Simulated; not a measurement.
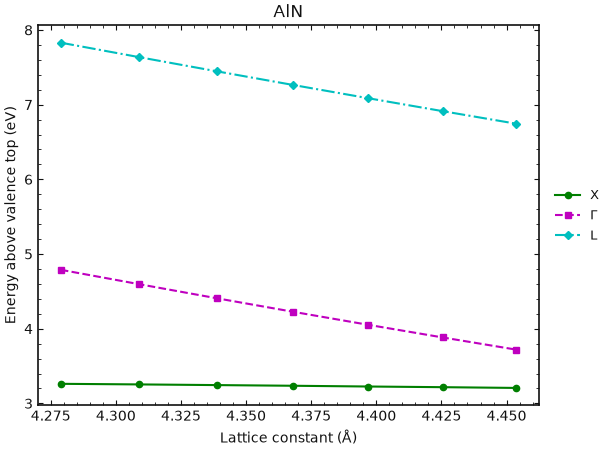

Lowest conduction level at each named k point, counted from the valence-band top at Γ.

System: zincblende AlN, space group F-43m, 2 atoms in the primitive cell. The cell is scaled uniformly. LDA, all-electron LAPW, no spin polarisation, no spin-orbit coupling, 10×10×10 k mesh, Fermi-Dirac smearing of 0.05 eV.

How does each level move from a = 4.279 Å to a = 4.454 Å?

X falls by 0.05 eV, Γ falls by 1.07 eV and L falls by 1.09 eV.

Which of these conduction levels is lowest, and does that change?

The lowest is the one at X, over the whole range, so among these points the gap stays indirect.

What are the deformation potentials dE/d ln V?

Straight lines against ln V have slopes of −0.5 eV at X, −8.9 eV at Γ and −9.0 eV at L.

The values:
| cell | X (eV) | Γ (eV) | L (eV) | pressure (GPa) |
| --- | --- | --- | --- | --- |
| a = 4.279 Å | 3.26 | 4.79 | 7.83 | 10.1 |
| a = 4.309 Å | 3.25 | 4.60 | 7.64 | 5.1 |
| a = 4.339 Å | 3.24 | 4.41 | 7.45 | 0.5 |
| a = 4.368 Å | 3.24 | 4.23 | 7.26 | −3.6 |
| a = 4.397 Å | 3.23 | 4.05 | 7.09 | −7.3 |
| a = 4.425 Å | 3.22 | 3.88 | 6.91 | −10.7 |
| a = 4.454 Å | 3.21 | 3.72 | 6.74 | −13.8 |

LDA, GGA and most meta-GGA functionals understate gaps. The usual form of AlN is wurtzite.

Wall-clock times with 2 atoms in the input: LDA band structure, 11 s on one thread of Arm Neoverse V1; LDA single point (6 runs), 14 to 16 s each on one thread of Arm Neoverse N1. Each time covers all that its run computed. The hosts were shared, so the times are rough. The program was a development build.
